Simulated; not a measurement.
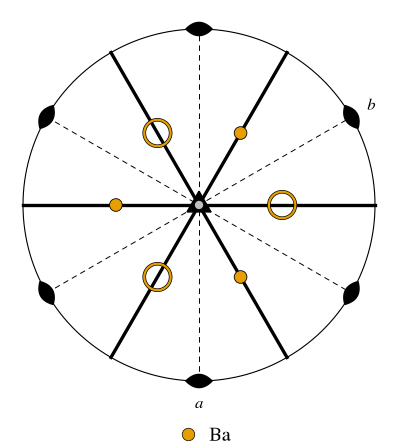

For Ba2HN, a calculation's input that goes back to an entry of the Crystallography Open Database (an earlier step may have relaxed or displaced it): directions from one hydrogen atom at (0, 0, 0) to its bonded neighbours, in stereographic projection down c (filled: above the plane of the page or in it, open: below). Geometry calculated from the standardised cell; symmetry tolerance 0.002 Å.

Neighbours are counted up to 3.12 Å for Ba; other elements are left out. The symmetry elements of the site are drawn in: heavy lines are mirror planes (a heavy rim: a mirror in the plane of the page); lens, triangle, square and hexagon are 2-, 3-, 4- and 6-fold axes, a lens in an open square is −4, a triangle in an open hexagon −6; thin dashed diameters join the ends of axes that lie in the page; a small open circle marks inversion.

```yaml
crystal:
  lattice:
    - [4.02600, 0.00000, 0.00000]
    - [-2.01300, 3.48662, 0.00000]
    - [0.00000, 0.00000, 20.49300]
  atoms:
    - { symbol: Ba, position: [0.33333, 0.66667, 0.90671] }
    - { symbol: Ba, position: [0.00000, 0.00000, 0.75996] }
    - { symbol: H, position: [0.00000, 0.00000, 0.00000] }
    - { symbol: N, position: [0.66667, 0.33333, 0.83333] }
    - { symbol: Ba, position: [0.00000, 0.00000, 0.24004] }
    - { symbol: Ba, position: [0.66667, 0.33333, 0.09329] }
    - { symbol: H, position: [0.66667, 0.33333, 0.33333] }
    - { symbol: N, position: [0.33333, 0.66667, 0.16667] }
    - { symbol: Ba, position: [0.66667, 0.33333, 0.57337] }
    - { symbol: Ba, position: [0.33333, 0.66667, 0.42663] }
    - { symbol: H, position: [0.33333, 0.66667, 0.66667] }
    - { symbol: N, position: [0.00000, 0.00000, 0.50000] }
```

How many neighbours are there, and at what angles?

Answer. 6: 6 Ba at 3.01 Å. Angles between bonds: 84° (6×), 96° (6×), 180° (3×).

What is the site's symmetry in the crystal?

Answer. Point group -3m (D3d), order 12: one threefold axis, three twofold axes, three mirror planes, an inversion centre. In No. 166, R-3m, hexagonal axes this is Wyckoff position 3a.

Timing: a run of the PBE single point behind this (4 atoms in its input) needed 7.9 s (wall time) on 2 threads of Arm Neoverse N1. Launch command: `dft run input.yaml --threads 2 --pin off --max-ram 2560MiB --backend cpu --events-out ev --progress --plain --runs-dir out`. The host was shared, and the program was a development build.
